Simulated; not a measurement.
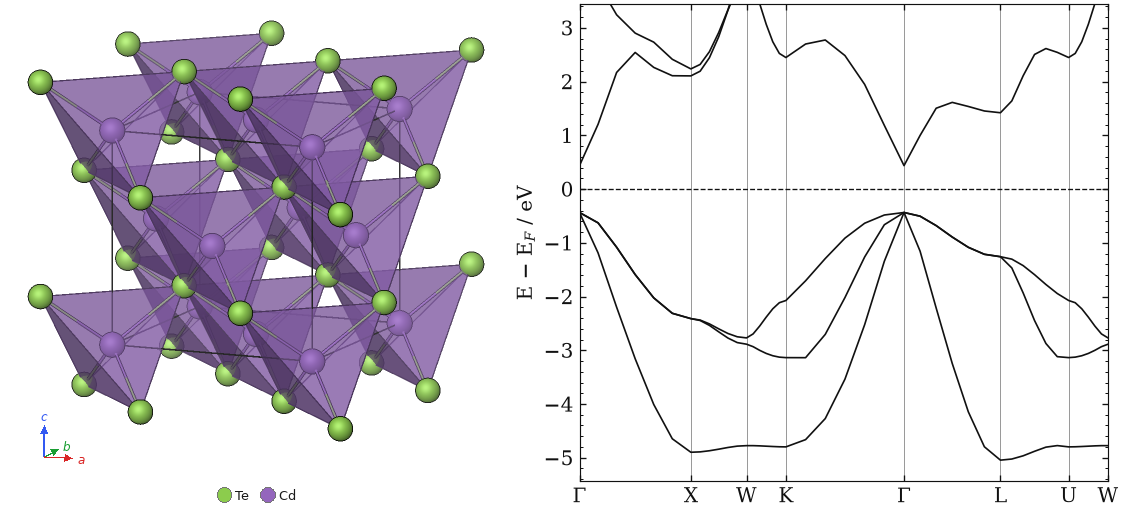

What does this figure show?

Band structure of zincblende CdTe, space group F-43m (No. 216), 2 atoms in the primitive cell (cubic a = 6.410 Å), beside the structure. Level of theory: PBE with D3(BJ) dispersion, all-electron LAPW, no spin polarisation, no spin-orbit coupling, 7×7×7 k mesh, tetrahedron occupations. Energies are counted from the Fermi level. The path runs straight from each named point to the next. The path has few k points, so lines between them are rough.

The material is gapped. The gap along this path is 0.87 eV and direct: both edges lie at Γ. Three bands meet at the valence-band top at Γ: it is triply degenerate (spin aside). The direct gaps are 4.52 eV at U, 0.87 eV at Γ and 2.68 eV at L.

Spin-orbit coupling is left out, which matters for Te. LDA, GGA and most meta-GGA functionals understate gaps.

The PBE+D3(BJ) band structure behind this (2 atoms in its input) took 12 s on one thread of Arm Neoverse V2, with a peak memory of 0.27 GiB. The host was shared, so the time is rough. The program was a development build.
